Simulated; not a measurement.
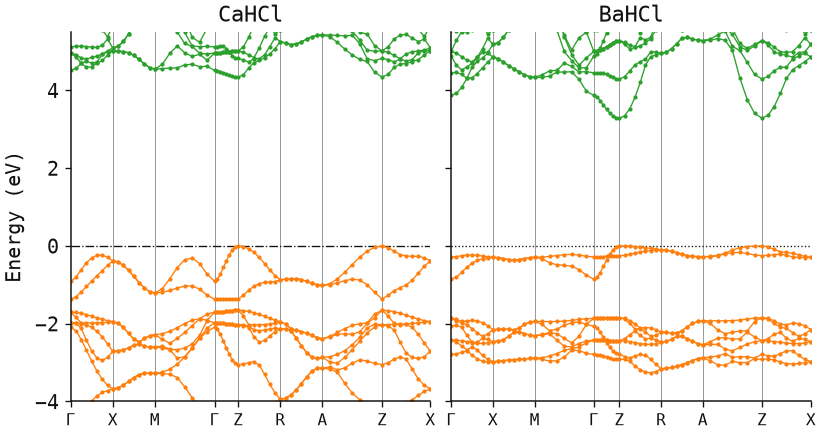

Band structures of two compounds with space group P4/nmm and 6 atoms in the cell that differ in one element, each in its own cell. Zero is the valence-band top, or the Fermi level for a metal. Computed with an electronic-structure code: DFT, PBE, PAW with the program's default frozen-core files, scalar-relativistic, no spin polarisation.

**What does putting Ba in place of Ca do to the gap?**

Gaps along the path: CaHCl 4.34 eV (direct), at 17.0 Å³ per atom; BaHCl 3.28 eV (direct), at 23.3 Å³ per atom. Going from Ca to the heavier Ba narrows the gap by 1.06 eV.

CaHCl: the atoms aren't at rest in this cell (largest force 1.1 eV/Å), so the relaxed material can differ. BaHCl: the atoms aren't at rest in this cell (largest force 0.4 eV/Å), so the relaxed material can differ.

Of two timed runs behind this (inputs of 6 atoms), the shorter took 16 s of wall time and the longer 17 s, on 2 threads (processor not recorded). The program was a development build.
